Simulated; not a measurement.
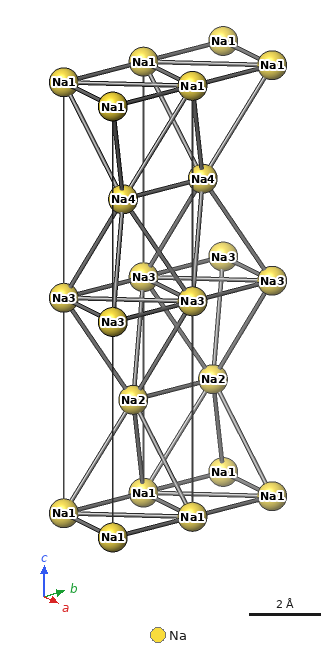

This is a symmetric starting cell of Na. A ball-and-stick model of the cell of the calculation, repeated 1 × 2 × 1 with one cell outlined, seen slightly off an axis.

Method: DFT PBEsol, scalar-relativistic, plane waves, PAW. Settings: plane-wave cutoff 420 eV; k-point mesh 15 × 15 × 4; occupations gaussian; smearing width 0.1 eV; no spin polarisation.

Change: The cell is strained by −4.4 % along c and −1.4 % across it (volume −7.2 %), the atoms keeping their fractional coordinates. No relaxation follows. The starting cell wasn't computed here and needn't be at equilibrium, so the pressure needn't be due to the change alone.

What is the effect?

Some distances before and after: Na–Na 3.793 → 3.661 Å, Na–Na 3.700 → 3.647 Å. The space group stays P6_3/mmc (No. 194). The pressure is 0.5 GPa (not all of it need come from the change, since the unchanged cell can be under pressure at this level too). All forces vanish by symmetry.

Drawn alike, the variant:

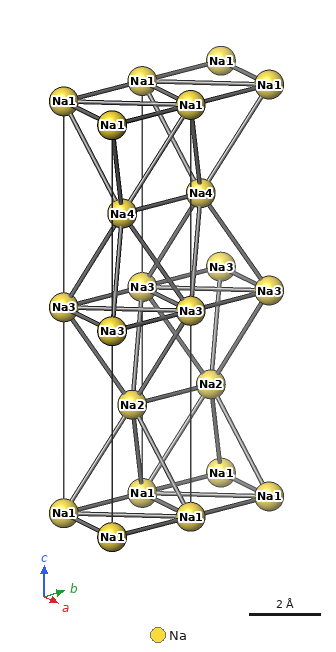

Run time: the PBEsol single point behind this (4 atoms in its input) took 11 s (wall time) on one thread (processor not recorded). The program was a development build.
